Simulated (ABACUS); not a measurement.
**P: band-structure run (part 1 of 2)**

P (Pmna, 4 atoms in the cell), computed with Kohn-Sham DFT of a periodic cell, PBEsol, SPMS ONCV 1.0 PBE, no spin polarisation (ABACUS 3.10.1).

The structure derives from a Materials Project entry.

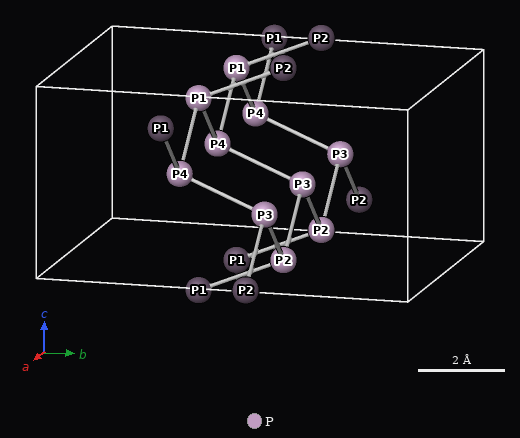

*The structure (ball-and-stick view of the 2 × 1 repeat of the cell, with the vacuum cut short, seen slightly off an axis; neighbours outside the cell are drawn fainter; atoms are numbered from 1 in the order of the input).*

## The input
```
INPUT_PARAMETERS
suffix              P
calculation         scf
basis_type          pw
pseudo_dir          ./
symmetry            1
dft_functional      pbesol
ecutwfc             60
pseudo_rcut         7
nspin               1
nbands              20
ks_solver           dav
smearing_method     fd
smearing_sigma      0.00367493
scf_thr             1e-08
scf_nmax            100
mixing_type         broyden
mixing_beta         0.7
cal_force           1
cal_stress          1
out_chg             1
kpar                4
```

## File STRU
```
ATOMIC_SPECIES
P 30.9738 15_P_5_1.8_1.9_pbe_n_v1.0.upf

LATTICE_CONSTANT
1.8897261246

LATTICE_VECTORS
3.2837277200 0.0000000000 0.0000000000
0.0000000000 34.8570309900 0.0000000000
0.0000000000 0.0000000000 4.6320847100

ATOMIC_POSITIONS
Direct

P
0.0
4
0.5000000000 0.9702614300 0.9078492800 1 1 1
0.5000000000 0.0297385700 0.0921507200 1 1 1
0.0000000000 0.0297385700 0.4078492800 1 1 1
0.0000000000 0.9702614300 0.5921507200 1 1 1
```

## File KPT
```
K_POINTS
0
Gamma
6 1 5 0 0 0
```

Run on 4 threads of AMD EPYC (Zen 3), 192 GiB of memory available, shared host.

Launch command:
```bash
OMP_NUM_THREADS=1 mpirun -np 4 abacus > log
```

## The program's output
```
ABACUS v3.10.1

               Atomic-orbital Based Ab-initio Computation at UStc

 ------------------------------------------------------------------------------------

 READING GENERAL INFORMATION
                           global_out_dir = OUT.P/
                           global_in_card = INPUT
                               pseudo_dir = ./
                              orbital_dir =
                                    DSIZE = 4
                                    GSIZE = 1

 READING UNITCELL INFORMATION
                                    ntype = 1
                  lattice constant (Bohr) = 1.88973
              lattice constant (Angstrom) = 1

 READING ATOM TYPE 1
                               atom label = P
                      L=0, number of zeta = 1
                      L=1, number of zeta = 1
                      L=2, number of zeta = 1
             number of atom for this type = 4

                        TOTAL ATOM NUMBER = 4
DIRECT COORDINATES
    atom                   x                   y                   z     mag                  vx                  vy                  vz
taud_P1            0.5000000000        0.9702614300        0.9078492800  0.0000        0.0000000000        0.0000000000        0.0000000000
taud_P2            0.5000000000        0.0297385700        0.0921507200  0.0000        0.0000000000        0.0000000000        0.0000000000
taud_P3            0.0000000000        0.0297385700        0.4078492800  0.0000        0.0000000000        0.0000000000        0.0000000000
taud_P4            0.0000000000        0.9702614300        0.5921507200  0.0000        0.0000000000        0.0000000000        0.0000000000

                          Volume (Bohr^3) = 3577.92
                             Volume (A^3) = 530.192

 Lattice vectors: (Cartesian coordinate: in unit of a_0)
             +3.28373                  +0                  +0
                   +0             +34.857                  +0
                   +0                  +0            +4.63208
 Reciprocal vectors: (Cartesian coordinate: in unit of 2 pi/a_0)
            +0.304532                  -0                  +0
                   -0          +0.0286886                  -0
                   +0                  -0           +0.215886
 The esolver type has been set to : ksdft_pw

                PAO radial cut off (Bohr) = 7

 Read in pseudopotential file is 15_P_5_1.8_1.9_pbe_n_v1.0.upf
                     pseudopotential type = NC
          exchange-correlation functional = PBE
                 nonlocal core correction = 1
                        valence electrons = 5
                                     lmax = 2
                           number of zeta = 2
                     number of projectors = 6
                           L of projector = 0
                           L of projector = 0
                           L of projector = 1
                           L of projector = 1
                           L of projector = 2
                           L of projector = 2
 XC functional updated to : pbesol
          exchange-correlation functional = PBESOL
     initial pseudo atomic orbital number = 16

 SETUP THE ELECTRONS NUMBER
             electron number of element P = 5
       total electron number of element P = 20
            AUTOSET number of electrons:  = 20
                           occupied bands = 10
                                   NBANDS = 20
                                   NLOCAL = 36

 SETUP THE PLANE WAVE BASIS
 energy cutoff for charge/potential (unit:Ry) = 240
            fft grid for charge/potential = [ 32, 360, 45 ]
                        fft grid division = [ 1, 1, 1 ]
        big fft grid for charge/potential = [ 32, 360, 45 ]
                                     nbxx = 518400
                                     nrxx = 518400

 SETUP PLANE WAVES FOR CHARGE/POTENTIAL
                    number of plane waves = 224905
                         number of sticks = 7831

 PARALLEL PW FOR CHARGE/POTENTIAL
     PROC   COLUMNS(POT)             PW
        1           7831         224905
 --------------- sum -------------------
        1           7831         224905
                            number of |g| = 30649
                                  max |g| = 21.7092
                                  min |g| = 0

----------- Double Check Mixing Parameters Begin ------------
mixing_type: broyden
mixing_beta: 0.7
mixing_gg0: 1
mixing_gg0_min: 0.1
mixing_ndim: 8
----------- Double Check Mixing Parameters End ------------

 LATTICE VECTORS: (CARTESIAN COORDINATE: IN UNIT OF A0)
             +3.28373                  +0                  +0
                   +0             +34.857                  +0
                   +0                  +0            +4.63208
                       right hand lattice = 1
                                   NORM_A = 3.28373
                                   NORM_B = 34.857
                                   NORM_C = 4.63208
                           ALPHA (DEGREE) = 90
                           BETA  (DEGREE) = 90
                           GAMMA (DEGREE) = 90

 The lattice vectors have been changed (STRU_SIMPLE.cif)

(for optimal symmetric configuration:)
                             BRAVAIS TYPE = 8
                     BRAVAIS LATTICE NAME = 08. Orthorhombic P(simple)
                                    ibrav = 8
                                    IBRAV = 8
                                  BRAVAIS = SIMPLE ORTHORHOMBIC CELL
                       LATTICE CONSTANT A = 3.28373
                                B/A RATIO = 1.41062
                                C/A RATIO = 10.6151
Original cell was already a primitive cell.
                        ROTATION MATRICES = 8
              PURE POINT GROUP OPERATIONS = 4
                   SPACE GROUP OPERATIONS = 8
                                       C2 = 1
                                       C3 = 0
                                       C4 = 0
                                       C6 = 0
                                       S1 = 1
                                       S3 = 0
                                       S4 = 0
                                       S6 = 0
                              POINT GROUP = C_2h
                                       C2 = 3
                                       C3 = 0
                                       C4 = 0
                                       C6 = 0
                                       S1 = 3
                                       S3 = 0
                                       S4 = 0
                                       S6 = 0
               POINT GROUP IN SPACE GROUP = D_2h

 SETUP K-POINTS
                                    nspin = 1
                   Input type of k points = Monkhorst-Pack(Gamma)
                                   nkstot = 30
                       right hand lattice = 1
(for reciprocal lattice: )
                             BRAVAIS TYPE = 8
                     BRAVAIS LATTICE NAME = 08. Orthorhombic P(simple)
                                    ibrav = 8
                       right hand lattice = 1
(for k-lattice: )
                             BRAVAIS TYPE = 8
                     BRAVAIS LATTICE NAME = 08. Orthorhombic P(simple)
                                    ibrav = 8
                       right hand lattice = 1
                        ROTATION MATRICES = 8
                               nkstot_ibz = 12
K-POINTS REDUCTION ACCORDING TO SYMMETRY
     IBZ    DIRECT_X    DIRECT_Y    DIRECT_Z  WEIGHT  ibz2bz
       1  0.00000000  0.00000000  0.00000000  0.0333       0
       2  0.16666667  0.00000000  0.00000000  0.0667       1
       3  0.33333333  0.00000000  0.00000000  0.0667       2
       4  0.50000000  0.00000000  0.00000000  0.0333       3
       5  0.00000000  0.00000000  0.20000000  0.0667       6
       6  0.16666667  0.00000000  0.20000000  0.1333       7
       7  0.33333333  0.00000000  0.20000000  0.1333       8
       8  0.50000000  0.00000000  0.20000000  0.0667       9
       9  0.00000000  0.00000000  0.40000000  0.0667      12
      10  0.16666667  0.00000000  0.40000000  0.1333      13
      11  0.33333333  0.00000000  0.40000000  0.1333      14
      12  0.50000000  0.00000000  0.40000000  0.0667      15

                               nkstot now = 12
[... K-POINTS DIRECT COORDINATES: 12 rows ...]

           k-point number in this process = 3
       minimum distributed K point number = 3
[... stars of the k points ...]

[... K-POINTS CARTESIAN COORDINATES: 3 rows ...]

[... K-POINTS DIRECT COORDINATES: 3 rows ...]

 SETUP PLANE WAVES FOR WAVE FUNCTIONS
     energy cutoff for wavefunc (unit:Ry) = 60
              fft grid for wave functions = [ 32, 360, 45 ]
                    number of plane waves = 31789
                         number of sticks = 2095

 PARALLEL PW FOR WAVE FUNCTIONS
     PROC   COLUMNS(POT)             PW
        1           2095          31789
 --------------- sum -------------------
        1           2095          31789

 SETUP NONLOCAL PSEUDOPOTENTIALS IN PLANE WAVE BASIS
 P non-local projectors:
 projector 1 L=0
 projector 2 L=0
 projector 3 L=1
 projector 4 L=1
 projector 5 L=2
 projector 6 L=2
      TOTAL NUMBER OF NONLOCAL PROJECTORS = 72

 Init Non-Local PseudoPotential table :
 Init Non-Local-Pseudopotential done.

                                     npwx = 28153

 Make real space PAO into reciprocal space.
       max mesh points in Pseudopotential = 701
     dq(describe PAO in reciprocal space) = 0.01
                                    max q = 934

 number of pseudo atomic orbitals for P is 2
WARNING: norm of atomic wavefunction # 1 of atomic type P is 0.999978, renormalized
WARNING: norm of atomic wavefunction # 2 of atomic type P is 0.998948, renormalized

 -------------------------------------------
 SELF-CONSISTENT
 -------------------------------------------

                                 init_chg = atomic

 PW ALGORITHM --------------- ION=   1  ELEC=   1--------------------------------

 Notice: Threshold on eigenvalues was too large.
 hsover_error=0.2 > DRHO=0.0611621
 Origin diag ethr = 0.01
 New diag ethr = 0.000305811

 Density error is 0.0597443143014
                          Error Threshold = 0.000305810730191
----------------------------------------------------------
     Energy           Rydberg                 eV
----------------------------------------------------------
 E_KohnSham     -55.1450934993       -750.2874883326
 E_Harris       -53.9019062958       -733.3730586849
 E_Fermi        -0.2507164850        -3.4111727782
----------------------------------------------------------

 PW ALGORITHM --------------- ION=   1  ELEC=   2--------------------------------

 Density error is 0.0051134916087
                          Error Threshold = 0.000298721571507
----------------------------------------------------------
     Energy           Rydberg                 eV
----------------------------------------------------------
 E_KohnSham     -55.1458521889       -750.2978108344
 E_Harris       -54.4197281971       -740.4183870922
 E_Fermi        -0.2330658738        -3.1710238928
----------------------------------------------------------

 PW ALGORITHM --------------- ION=   1  ELEC=   3--------------------------------

 Density error is 0.000240935958103
                          Error Threshold = 2.55674580435e-05
----------------------------------------------------------
     Energy           Rydberg                 eV
----------------------------------------------------------
 E_KohnSham     -55.1461368369       -750.3016836694
 E_Harris       -54.7769539532       -745.2786928474
 E_Fermi        -0.2240290103        -3.0480710577
----------------------------------------------------------

 PW ALGORITHM --------------- ION=   1  ELEC=   4--------------------------------

 Density error is 0.000132509323014
                          Error Threshold = 1.20467979052e-06
----------------------------------------------------------
     Energy           Rydberg                 eV
----------------------------------------------------------
 E_KohnSham     -55.1461401041       -750.3017281221
 E_Harris       -54.8196212316       -745.8592109515
 E_Fermi        -0.2213461918        -3.0115694392
```
